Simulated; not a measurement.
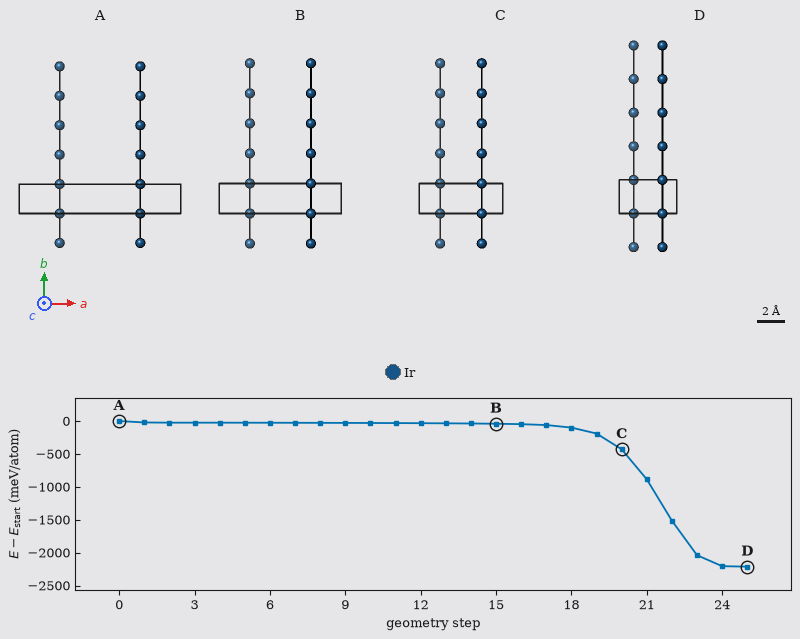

Frames of a relaxation of a crystal of Ir (set up in Pmma), marked on the history of the run. The picture is a ball-and-stick view of the cell of the calculation, repeated 1 × 4 × 1 with one cell outlined, seen along the c axis.

Case: no spin polarisation.

Method: DFT PBE, scalar-relativistic, plane waves, PAW. (plane-wave cutoff 420 eV; k-point mesh 4 × 18 × 6; occupations gaussian; smearing width 0.1 eV; no spin polarisation; cell and atoms relaxed; force threshold 0.01 eV/Å; at most 60 steps)

### Describe the path.

The run was cut off at its time limit before the relaxation converged, so the last structure is only a point on the way. After 25 geometry steps the energy has fallen by 2213 meV per atom. The largest force component goes from 0.001 to 0.38 eV/Å. Pressure: 1.42 GPa at the start and −6.15 GPa at the end. The largest moves relative to the cell, 1.45 Å, are those of Ir atoms. Cell: a 12.238 → 4.355 Å (−64.4 %), b 2.233 → 2.551 Å (+14.2 %), c 7.193 → 5.533 Å (−23.1 %). Volume −68.7 %. Among the contacts that change: Ir–Ir 6.558 → 2.435 Å, Ir–Ir 2.233 → 2.551 Å. New near contacts form: Ir–Ir (6.56 → 2.43 Å). The space group stays Pmma (No. 51). Cost: 11 min on 1 thread of Arm Neoverse V2, with other jobs on the host, peak memory 0.66 GiB. From step 0 to 15: Ir atoms move most (1.94 Å), volume −31.7 %, energy −40.9 meV per atom. From step 15 to 20: Ir atoms move most (0.02 Å), volume −38.2 %, energy −388 meV per atom. From step 20 to 25: Ir atoms move most (0.22 Å), volume −25.9 %, energy −1784 meV per atom.

| step | E − E(0), meV/atom | largest force component, eV/Å | pressure, GPa | volume, Å³/atom |
| --- | --- | --- | --- | --- |
| 0 | 0.00 | 0.0010 | 1.42 | 98.306 |
| 1 | -21.39 | 0.0010 | -0.47 | 100.851 |
| 2 | -24.65 | 0.0011 | -0.06 | 100.131 |
| 3 | -24.73 | 0.0010 | -0.01 | 99.932 |
| 4 | -24.77 | 0.0011 | 0.00 | 99.769 |
| 5 | -25.26 | 0.0013 | 0.06 | 97.738 |
| 6 | -25.86 | 0.0014 | 0.09 | 95.741 |
| 7 | -26.59 | 0.0014 | 0.11 | 93.733 |
| 8 | -27.41 | 0.0011 | 0.11 | 91.721 |
| 9 | -28.27 | 0.0006 | 0.12 | 89.671 |
| 10 | -29.48 | 0.0002 | 0.02 | 87.326 |
| 11 | -30.76 | 0.0013 | -0.06 | 84.374 |
| 12 | -32.57 | 0.0033 | -0.09 | 80.428 |
| 13 | -34.64 | 0.0063 | -0.12 | 76.372 |
| 14 | -37.23 | 0.0108 | -0.17 | 72.004 |
| 15 | -40.89 | 0.0180 | -0.25 | 67.151 |
| 16 | -47.33 | 0.0312 | -0.43 | 61.543 |
| 17 | -60.64 | 0.0592 | -0.65 | 56.116 |
| 18 | -99.64 | 0.1430 | -0.69 | 50.897 |
| 19 | -189.69 | 0.3433 | -0.99 | 45.976 |
| 20 | -429.20 | 0.8547 | -2.69 | 41.472 |
| 21 | -885.36 | 1.3430 | -4.88 | 37.260 |
| 22 | -1514.36 | 1.5799 | -4.07 | 33.131 |
| 23 | -2038.76 | 0.0795 | 5.93 | 29.310 |
| 24 | -2205.56 | 0.7536 | 8.20 | 28.088 |
| 25 | -2213.08 | 0.3752 | -6.15 | 30.738 |
